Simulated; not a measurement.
Input file:

```
crystal:
  lattice:
    - [3.2069705141, 0.0, 0.0]
    - [-1.603485257, 2.7773179343, 0.0]
    - [0.0, 0.0, 5.1968582016]
  atoms:
    - { symbol: Ga, position: [0.6666666667, 0.3333333333, 0.49717421] }
    - { symbol: Al, position: [0.0, 0.0, 0.99926377] }
    - { symbol: "N", position: [0.0, 0.0, 0.62815839] }
    - { symbol: "N", position: [0.6666666667, 0.3333333333, 0.11180364] }
hamiltonian:
  xc: lda
  pseudopotentials: { kind: paw }
kpoints:
  mp_grid: { grid: [10, 10, 5] }
scf:
  occupations: { method: fermi_dirac, width: 0.05 }
output:
  forces: true
  stress: true
  eigenvalues: true
  write_density: true
  write_potential: true
  elf: true
  volumetric_format: npy
```

Command:

```sh
dft run input.yaml --threads 2 --pin off --max-ram 5632MiB --backend cpu --events-out ev --progress --plain --runs-dir out
```

Below, planes, directions and counts refer to the conventional cell (a = 3.21 Å, b = 3.21 Å, c = 5.20 Å, α = 90.00°, β = 90.00°, γ = 120.00°).

Space group P3m1; a cell that goes back to a database of computed crystals (as listed there, or changed since), not necessarily the ambient phase; computed pressure about −15 GPa in this cell.

These are results of an electronic-structure code, Kohn-Sham DFT of a periodic cell, LDA, built-in PAW, not measurements.

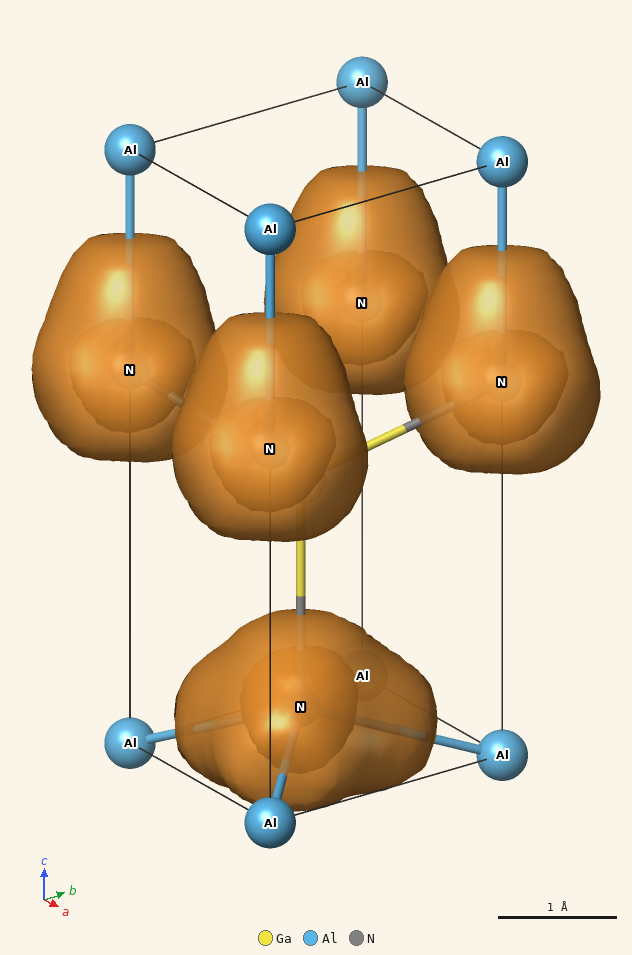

AlGaN$_{2}$. Isosurface of the ELF at 0.75 (orange), seen slightly off an axis. Only the valence region is drawn (cores and ρ < 0.01 e/Å³ removed). Sticks mark near contacts.

In a PAW calculation such maps are meaningful between the atoms, not at the nuclei.

> Identify the bonds, lone pairs and shells in this picture.

The surface consists of two regions on N in which the atom's valence shell and bonds are merged, counted in one cell of 4 atoms. Any copies at cell faces, edges or corners count once. Along the contacts the grid gives the following. Al–N (1.93 Å): the ELF peaks at about 0.90 in the valence shell of N, 0.7 Å from its nucleus, and is about 0.90 at the midpoint. Ga–N (1.97 Å): the ELF peaks at about 0.85 in the valence shell of N, 0.7 Å from its nucleus, and is about 0.45 at the midpoint.
